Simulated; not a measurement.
Cell and atoms:

```
Co O
1.0
     5.54591    0.00000    0.00000
     0.00000    5.54591    0.00000
     0.00000    0.00000    3.19480
Co O
4 4
Direct
  0.18450 0.18450 0.50000
  0.81550 0.81550 0.50000
  0.68450 0.31550 0.00000
  0.31550 0.68450 0.00000
  0.82482 0.17518 0.50000
  0.17518 0.82482 0.50000
  0.67518 0.67518 0.00000
  0.32482 0.32482 0.00000
```

Question: Work out the structure from the coordinates.

Answer: Its composition is CoO. Space group P4_2/mnm (No. 136), lattice primitive tetragonal. It has 8 atoms to the cell (4 Co, 4 O). The neighbours of Co are four O in a distorted tetrahedral arrangement at 1.94 to 2.00 Å. O is linked to four Co in a distorted tetrahedral arrangement at 1.94 to 2.00 Å. The bonds build a three-dimensional framework.

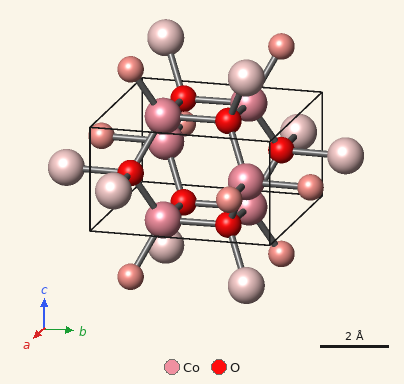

View slightly off an axis, drawn as a ball-and-stick model. The conventional unit cell is outlined; an atom on or near a face, edge or corner is repeated at each equivalent position. Outside the box, the atoms bonded to those within are drawn, in fainter colours.

The starting point was a structure listed in the Materials Project, with elements exchanged, so it need not be a known form of the compound. Earlier steps of the study may have refined or changed the cell and positions. It was run through an electronic-structure code as a DFT input.

Cost: a run of the calculation behind this (8 atoms in its input, 2 SCF iterations) took 34 s on 2 threads of AMD EPYC 9R45 (Zen 5), with a peak memory of 1.1 GiB. Command: `dft run input.yaml --threads 2 --pin off --max-ram 5120MiB --backend cpu --events-out ev --progress --plain --runs-dir out`. The host was shared, and the program was a development build.
